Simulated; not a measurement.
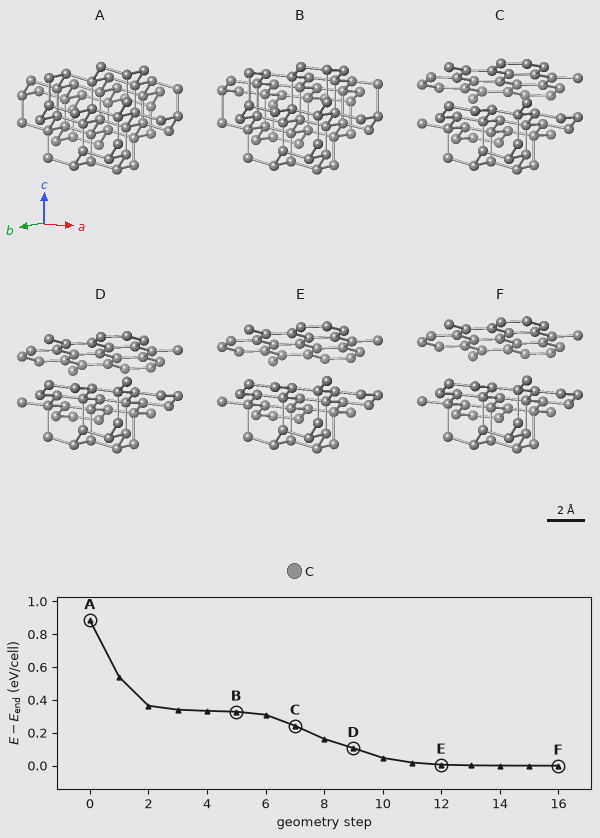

Frames of a constrained relaxation of a slab of composition C (cut from the Fd-3m phase), marked on the history of the run. A ball-and-stick model of the atoms within 5.0 Å of the atom that moves most (axes of the 3 × 3 repeat of the cell, outlined in the plane, without the vacuum), seen from a free direction.

Case: clean slab, lower half held. The slab is the (1 1 1) face of C. 4 atoms are held fixed.

Method: DFT PBEsol, scalar-relativistic, plane waves, PAW. (plane-wave cutoff 420 eV; k-point mesh 12 × 12 × 1; occupations gaussian; smearing width 0.05 eV; no spin polarisation; dipole correction; atoms relaxed in a fixed cell; force threshold 0.03 eV/Å; at most 70 steps)

Q: Describe the path.

A: The largest move is that of a C atom, 1.84 Å along the normal (+c). The lattice vectors keep their values. Near-neighbour distances that change, for instance: C–C 1.539 → 3.351 Å, C–C 1.539 → 1.873 Å, C–C 1.539 → 1.451 Å. Near contacts open, among them: C–C (1.54 → 3.35 Å). Among the angles between lasting bonds that change: C–C–C 109.5° → 98.1°, C–C–C 109.5° → 120.0°, C–C–C 109.5° → 118.0°. After 16 geometry steps the energy has fallen by 0.886 eV per cell of the calculation. The largest force component left free by the constraints goes from 4.6 to 0.0018 eV/Å. From step 0 to 5: a C atom moves most (0.28 Å), energy −0.557 eV per cell of the calculation. From step 5 to 7: a C atom moves most (0.33 Å), energy −85.3 meV per cell of the calculation. From step 7 to 9: a C atom moves most (0.40 Å), energy −0.136 eV per cell of the calculation. From step 9 to 12: C atoms move most (0.56 Å), energy −0.101 eV per cell of the calculation. From step 12 to 16: a C atom moves most (0.28 Å), energy −6.0 meV per cell of the calculation.

```csv
step,"E − E(0), meV/atom","largest force component, eV/Å"
0,0.00,4.5925
1,-43.20,2.7234
2,-65.12,1.2049
3,-68.14,0.3048
4,-69.02,0.1363
5,-69.64,0.1110
6,-71.91,0.2079
7,-80.30,0.2574
8,-90.33,0.2897
9,-97.36,0.6536
10,-104.78,0.2264
11,-108.33,0.1662
12,-110.00,0.1130
13,-110.49,0.2096
14,-110.64,0.1497
15,-110.72,0.0478
16,-110.74,0.0018
```

A run of the PBEsol relaxation behind this (8 atoms in its input) took 53 s of wall time on 2 threads of Arm Neoverse V2, with a peak memory of 0.35 GiB. Command: `dft run input.yaml --threads 2 --pin off --max-ram 5120MiB --backend cpu --events-out ev --progress --plain --runs-dir out`. The host was shared with other jobs. The program was a development build.
